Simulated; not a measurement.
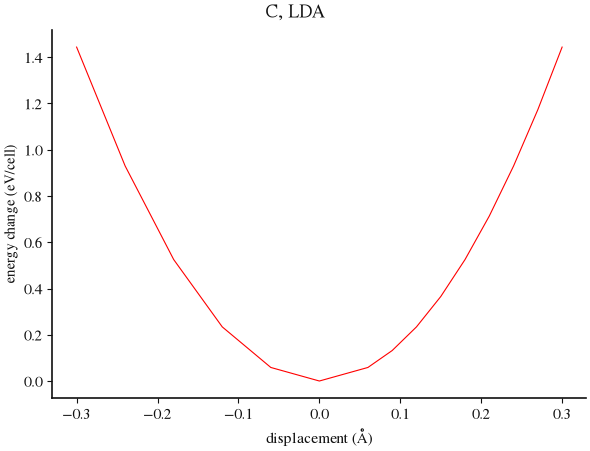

The figure shows the energy change against displacement for C, space group Im-3m (No. 229).

Structure:
```yaml
crystal:
  lattice:
    - [-2.41040, 2.41040, 2.41040]
    - [2.41040, -2.41040, 2.41040]
    - [2.41040, 2.41040, -2.41040]
  atoms:
    - { symbol: C, position: [0.32547, 0.00000, 0.00000] }
    - { symbol: C, position: [0.67453, 0.67453, 0.67453] }
    - { symbol: C, position: [0.00000, 0.32547, 0.00000] }
    - { symbol: C, position: [0.00000, 0.00000, 0.32547] }
    - { symbol: C, position: [0.00000, 0.67453, 0.00000] }
    - { symbol: C, position: [0.32547, 0.32547, 0.32547] }
    - { symbol: C, position: [0.67453, 0.00000, 0.00000] }
    - { symbol: C, position: [0.00000, 0.00000, 0.67453] }
```

Method: one atom of a crystal moved along a line, all else fixed, by plane-wave density functional theory with PAW datasets, free energies less that of the undisturbed cell; scalar-relativistic. Level: LDA, no spin polarisation.

- wave cutoff: 420 eV
- k mesh: 8×8×8
- occupations: Gaussian
- smearing width: 0.05 eV
- k shift: (0, 0, 0) (mesh steps)
- start: relaxed
- moved atom: 1
- direction: (0.7071, 0.7071, 0) (Cartesian unit vector)

The points at displacement −0.24, −0.12, 0.06, 0.18 and 0.3 follow from computed ones by symmetry.

Q: Is the given structure stable along this path?

A: Yes: the energy rises on both sides of the starting structure, which is therefore a minimum along this path.

Q: What does the calculation give for the harmonic force constant k (E = k x²/2 near the start)?

A: 32.6 eV/Å².

The computed values:

```json
{"displacement (Å)": "-0.30", "energy change (eV/cell)": "1.44"}
{"displacement (Å)": "-0.24", "energy change (eV/cell)": "0.93"}
{"displacement (Å)": "-0.18", "energy change (eV/cell)": "0.53"}
{"displacement (Å)": "-0.12", "energy change (eV/cell)": "0.23"}
{"displacement (Å)": "-0.06", "energy change (eV/cell)": "0.06"}
{"displacement (Å)": "0.00", "energy change (eV/cell)": "0.00"}
{"displacement (Å)": "0.06", "energy change (eV/cell)": "0.06"}
{"displacement (Å)": "0.09", "energy change (eV/cell)": "0.13"}
{"displacement (Å)": "0.12", "energy change (eV/cell)": "0.23"}
{"displacement (Å)": "0.15", "energy change (eV/cell)": "0.37"}
{"displacement (Å)": "0.18", "energy change (eV/cell)": "0.53"}
{"displacement (Å)": "0.21", "energy change (eV/cell)": "0.71"}
{"displacement (Å)": "0.24", "energy change (eV/cell)": "0.93"}
{"displacement (Å)": "0.27", "energy change (eV/cell)": "1.17"}
{"displacement (Å)": "0.30", "energy change (eV/cell)": "1.44"}
```

Cost: 10 of the runs behind this (LDA single point; inputs of 8 atoms) took 3.5 to 23 s of wall time each (median 15 s), on 2 threads of Arm Neoverse V1 or Intel Xeon at 2.5 GHz (Skylake/Cascade Lake). Launch command: `dft run input.yaml --threads 2 --pin off --max-ram 5120MiB --backend cpu --events-out ev --progress --plain --runs-dir out`. The hosts were shared, and the program was a development build.
